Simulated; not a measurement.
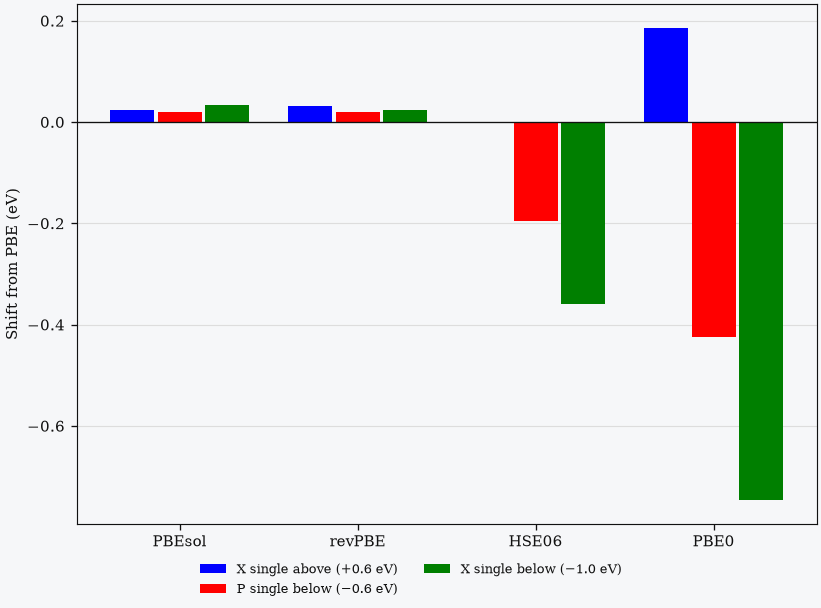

Levels near the Fermi level of Sb, space group I4/mmm, 1 atom in the primitive cell (a = 3.153 Å, c = 5.424 Å (tetragonal axes)), a metal, by five methods on one cell, as shifts from PBE. Each level is counted from the Fermi level of its run and named by k point, degeneracy (spin aside) and side; the legend gives its PBE energy. In reduced coordinates of the cell that was run, X is (0, 0, 0.5) and P is (0.25, 0.25, 0.25).

> Which method departs most from PBE, and how?

PBE0: it moves X single above by +0.19 eV, P single below by −0.42 eV and X single below by −0.75 eV. Exact exchange pushes filled levels down from the Fermi level and so widens the occupied bands. At these levels the other methods stay within 0.36 eV of PBE.

| method | X single above (eV) | P single below (eV) | X single below (eV) |
| --- | --- | --- | --- |
| PBE | 0.57 | −0.65 | −1.05 |
| PBEsol | 0.59 | −0.62 | −1.01 |
| revPBE | 0.60 | −0.63 | −1.02 |
| HSE06 | 0.56 | −0.84 | −1.41 |
| PBE0 | 0.75 | −1.07 | −1.79 |

Settings. PBE: built-in PAW, 12×12×12 k mesh, 420 eV cutoff, Gaussian smearing of 0.029 eV. PBEsol: built-in PAW, 12×12×12 k mesh, 420 eV cutoff, Fermi-Dirac smearing of 0.05 eV. revPBE: built-in PAW, 12×12×12 k mesh, 420 eV cutoff, Fermi-Dirac smearing of 0.05 eV. HSE06: built-in PAW, 8×8×8 k mesh, 420 eV cutoff, Fermi-Dirac smearing of 0.05 eV. PBE0: built-in PAW, 8×8×8 k mesh, 420 eV cutoff, Fermi-Dirac smearing of 0.05 eV. No run carries moments or holds spin-orbit coupling.

Spin-orbit coupling is left out, which matters for Sb. This isn't the form of Sb at room conditions, which is rhombohedral. PBEsol, revPBE, HSE06 and PBE0: the PAW data sets were made with another functional. HSE06 and PBE0: the k mesh is thin for exact exchange. PBE0: unscreened exact exchange wrongly thins out the states at the Fermi level of a metal. The meshes or smearings differ, which moves the Fermi levels.

Wall-clock times: PBE single point, 1.9 s on 2 threads; revPBE band structure, 2.9 s on 2 threads; PBEsol single point, 3.5 s on one thread; HSE06 single point, 21 s on one NVIDIA H100 GPU, with 2 threads; PBE0 single point, 28 s on one NVIDIA H100 GPU, with 2 threads. They ran on 1 to 2 threads of various AMD EPYC, Arm Neoverse and Intel Xeon processors, plus one NVIDIA H100 GPU for 2 of the runs. Each time covers all that its run computed. The hosts were shared with other jobs. The program was a development build.
